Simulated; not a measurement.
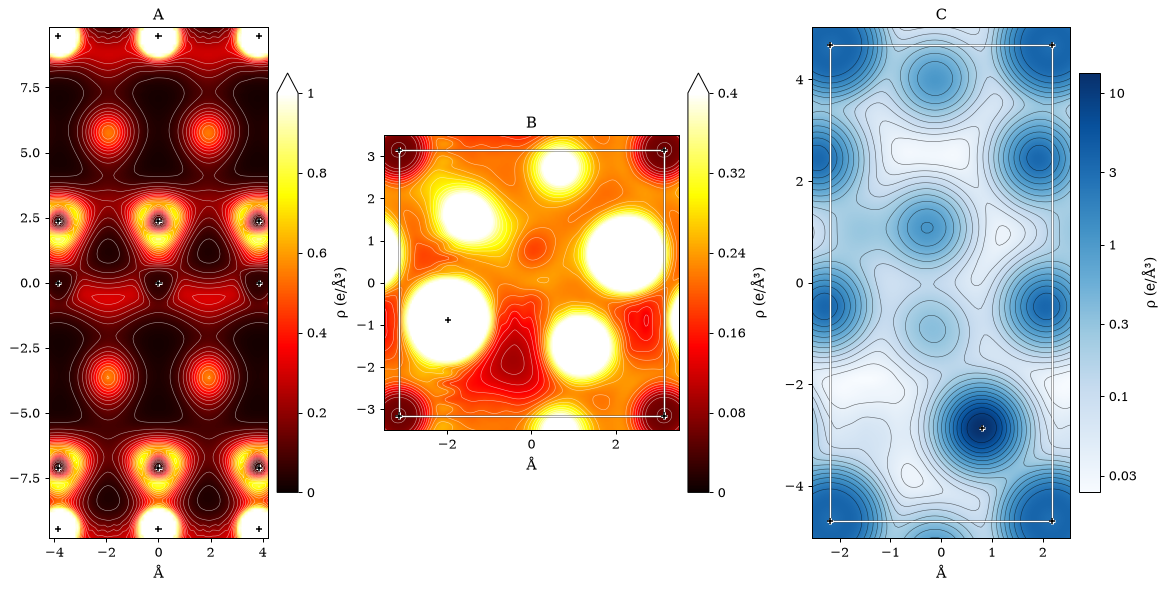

The valence electron density of 3 systems, each on a plane through atoms (crosses mark nuclei in the plane).

Theory: DFT r2SCAN, scalar-relativistic, plane waves, PAW.

System 1: AlGaP2, the (100) plane of the conventional cell. Space group R3m.

```
CELL_PARAMETERS angstrom
3.86463 0.00000 0.00000
-1.93231 3.34686 0.00000
0.00000 0.00000 18.94235
ATOMIC_POSITIONS crystal
Al 0.33333 0.66667 0.16649
Al 0.00000 0.00000 0.49983
Al 0.66667 0.33333 0.83316
Ga 0.00000 0.00000 0.00012
Ga 0.66667 0.33333 0.33345
Ga 0.33333 0.66667 0.66678
P 0.00000 0.00000 0.12508
P 0.66667 0.33333 0.45841
P 0.33333 0.66667 0.79175
P 0.33333 0.66667 0.29164
P 0.00000 0.00000 0.62498
P 0.66667 0.33333 0.95831
```

System 2: AlCu4, the (100) plane of the conventional cell. Space group P2₁3; a structure from a database of computed crystals, not necessarily the ambient phase; changed on purpose from its base cell (volume × 1.03, shape and atoms relaxed); computed pressure about −4 GPa in this cell; computed without spin polarisation.

System 3: YF3, the (110) plane of the conventional cell. Space group Pnma.

Which map belongs to which system?

Answer. Panel A is system 1, AlGaP2: the plane holds Al, Ga and P. Al–P (2.37 Å): the density is about 0.54 e/Å³ at the midpoint. Panel B is system 2, AlCu4: the plane holds Al and Cu. Al–Cu (2.55 Å): ρ at the midpoint is about 0.27 e/Å³. Panel C is system 3, YF3: the plane holds Y and F. Y–F (2.29 Å): the density is about 0.35 e/Å³ at the midpoint.

Wall times: r2SCAN single point (16 atoms), 60 s on 4 threads; r2SCAN cell relaxation (4 atoms), 70 s on 2 threads; r2SCAN relaxation (20 atoms), 2 min on 4 threads. They ran on virtual AMD Turin (Zen 5). Launch command of the longest: `dft run input.yaml --threads 4 --pin off --max-ram 10240MiB --backend cpu --events-out ev --progress --plain --runs-dir out`. The times give a sense of scale, and aren't a controlled comparison. The hosts were shared, and the program was a development build.
